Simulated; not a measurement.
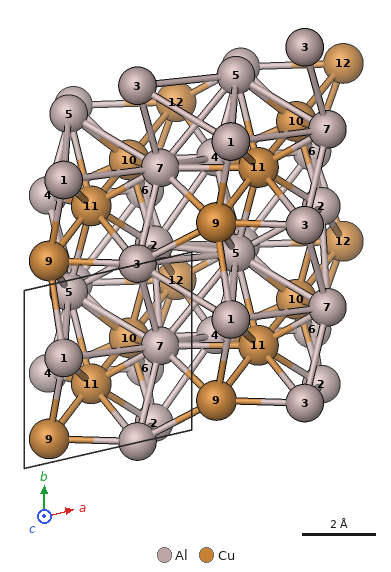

This is the input geometry for a relaxation of solid Al₂Cu (set up in P1) (coarse preliminary run). The picture is a ball-and-stick view of the cell of the calculation, repeated 2 × 2 × 1 with one cell outlined, seen along the c axis.

These are results of an electronic-structure code, DFT PBE, scalar-relativistic, plane waves, PAW, not measurements.

The input:
```yaml
crystal:
  lattice:
    - [-2.9961062516, -2.9416219256, 2.3751695893]
    - [-3.0653955572, 3.0807716912, 2.461756041]
    - [-6.0772435619, -0.0005711545, -4.8564362739]
  atoms:
    - { symbol: Al, position: [0.2349965927, 0.5708489265, 0.9331212084] }
    - { symbol: Al, position: [0.7755362717, 0.0902756087, 0.4245757456] }
    - { symbol: Al, position: [0.6762307713, 1.0054028001, 0.8339237483] }
    - { symbol: Al, position: [0.1418688416, 0.5043296499, 0.3270952386] }
    - { symbol: Al, position: [0.2649028811, 0.9371060903, 0.5801750682] }
    - { symbol: Al, position: [0.7197954619, 0.4111221068, 0.0704493859] }
    - { symbol: Al, position: [0.8118509006, 0.514429954, 0.6765237272] }
    - { symbol: Al, position: [0.2935568804, -0.0219176546, 0.178166668] }
    - { symbol: Cu, position: [0.1484708942, 0.1343172025, 0.8535878138] }
    - { symbol: Cu, position: [0.626203885, 0.5994674208, 0.3817827483] }
    - { symbol: Cu, position: [0.3996109076, 0.3896535604, 0.6257432151] }
    - { symbol: Cu, position: [0.906975712, 0.8649643347, 0.1148554326] }
basis:
  ecutwfc: 420
kpoints:
  mp_grid: { grid: [6, 6, 4] }
hamiltonian:
  xc: pbe
scf:
  occupations: { method: gaussian, width: 0.2 }
  lower_state_search: "off"
output:
  forces: true
  stress: true
  eigenvalues: true
relax:
  adjacent_minimum: "off"
  f_tol: 0.025
  max_steps: 60
  cell: { stress_tol: 0.25 }
```

Command:
```bash
dft run input.yaml --threads 1 --pin off --max-ram 2560MiB --backend cpu --events-out ev --progress --plain --runs-dir out
```

Predict the outcome.

Answer. Over 3 accepted moves (4 points after the start) the energy falls by 1.152 eV per cell of the calculation. The largest force component goes from 1.9 to 0.0056 eV/Å. The pressure goes from 4.30 to −0.02 GPa. The SCF was repeated once at an unchanged geometry on a basis and grid sized afresh for the cell, which shifted the energy by 1.0 meV per cell of the calculation at most. The atom that moves furthest relative to the cell is Al8 (0.26 Å roughly along [3 3 −1]). By element the largest moves are Al 0.26 Å, Cu 0.19 Å. Cell: a 4.824 → 4.934 Å (+2.3 %), b 4.995 → 4.936 Å (−1.2 %), c 7.779 → 7.755 Å (−0.3 %), α 80.1° → 80.6°, β 79.8° → 80.5°. Volume +1.1 %. Among the contacts that change: Al8–Cu12 2.232 → 2.588 Å, Al8–Cu12 (another image) 2.840 → 2.587 Å, Al1–Cu12 2.329 → 2.582 Å, Al7–Cu11 2.340 → 2.588 Å. Among the angles between lasting bonds that change: Cu9–Al1–Cu12 124.7° → 111.8°, Al6–Al1–Cu12 64.0° → 56.0°, Cu9–Al1–Cu11 104.0° → 111.5°. Within 0.06 Å the space group is P1 at the start and I4/mcm at the end; at a tighter tolerance it can be lower.

The end point in the same view:

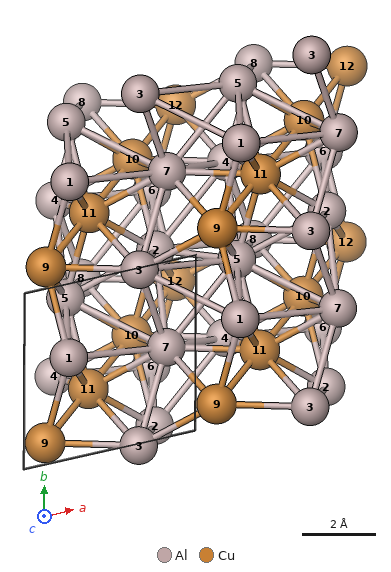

Timing: the PBE cell relaxation behind this (12 atoms in its input) took 5 min of wall time on one thread of Intel Xeon Platinum 8488C (Sapphire Rapids), with a peak memory of 0.86 GiB. The host was shared, so the time is rough. The program was a development build.
